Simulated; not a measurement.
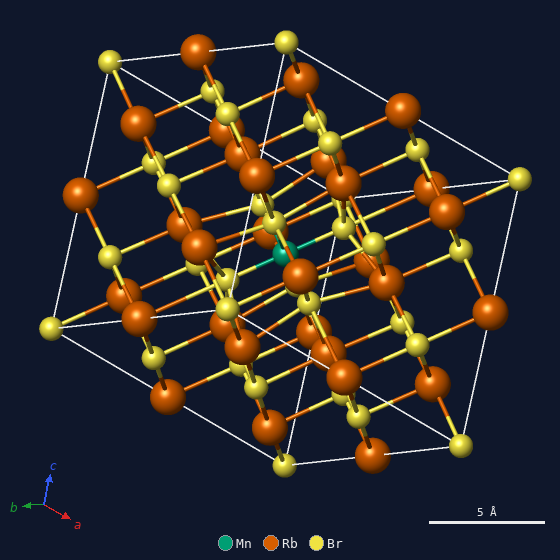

The crystal in a ball-and-stick representation, seen from a general direction. Atoms at the boundary of the supercell (the box) are drawn once for each face, edge or corner they touch. The host is RbBr, in a cell of 32 sites, and the cell carries a charge of +1.

> Name the defect and give its surroundings.

Manganese on a rubidium site (a substitutional impurity). It is bonded to six Br in an octahedral arrangement at about 2.8 Å.

Level of theory and settings: DFT PBE, scalar-relativistic, plane waves, PAW, a kinetic-energy cutoff of 420 eV, the zone sampled with 2×2×2 points, Gaussian smearing of 0.01 eV, collinear spins.

> Does the defect leave unpaired spin?

Yes, 5.0 μB in the cell.

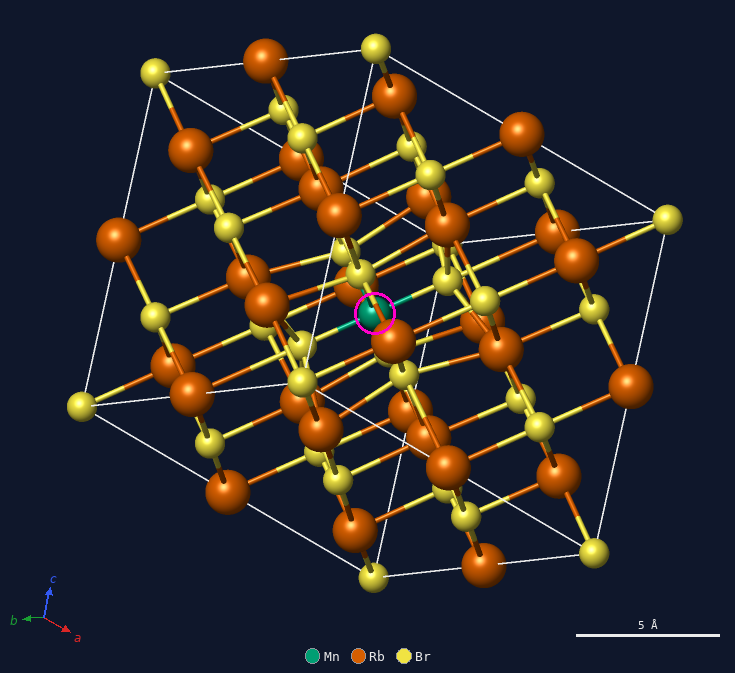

The same cell with a ring at the defect's site.

The atoms were relaxed in the host's cell with DFT PBE, scalar-relativistic, plane waves, PAW.

Run time: the PBE relaxation behind this (32 atoms in its input) needed 55 s of wall time on 4 threads of Arm Neoverse V2, with a peak memory of 3.9 GiB. The machine was shared with other jobs. The program was a development build.
